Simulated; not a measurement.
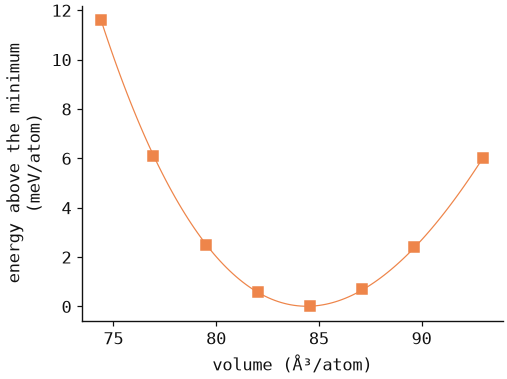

The plot gives the computed energy above the minimum against volume for K, space group Cmmm (No. 65).

Starting cell:
```xyz
5
Lattice="4.3323 -4.3251 0.0000 4.3323 4.3251 0.0000 0.0000 0.0000 11.2815" Properties=species:S:1:pos:R:3 pbc="T T T"
K     2.1662   -2.1625    3.4836
K     2.1662    2.1625    7.7979
K     2.1662    2.1625    3.4836
K     2.1662   -2.1625    7.7979
K     0.0000    0.0000    0.0000
```

Method: third-order Birch-Murnaghan fit to density functional energies at scaled volumes of the given relaxed cell, shape and atoms relaxed at each volume (as far as symmetry leaves them free); energies count from the fitted minimum; plane waves with PAW datasets, Γ-centred k mesh. Level: PBE, no spin polarisation.

```tsv
setting	value
wave cutoff	420 eV
k mesh	6×6×4
occupations	Gaussian
smearing width	0.1 eV
```

From this curve and the settings, what does the calculation give for the pressure at the same points?

The pressure falls from 0.41 GPa at volume 74.409 Å³/atom to −0.21 GPa at 93.012 Å³/atom, and changes sign near 84.6 Å³/atom.

```csv
volume (Å³/atom),pressure (GPa)
74.409,0.41
76.946,0.29
79.483,0.18
82.019,0.08
84.556,0.00
87.093,-0.07
89.629,-0.14
93.012,-0.21
```

Wall-clock times with 5 atoms in the input, where recorded: PBE fixed-volume relaxation (7 runs), 48 to 68 s each; PBE cell relaxation, 60 s. They ran on one thread of Arm Neoverse V1. Each time covers all that its run computed. The hosts were shared, so the times are rough. The program was a development build.
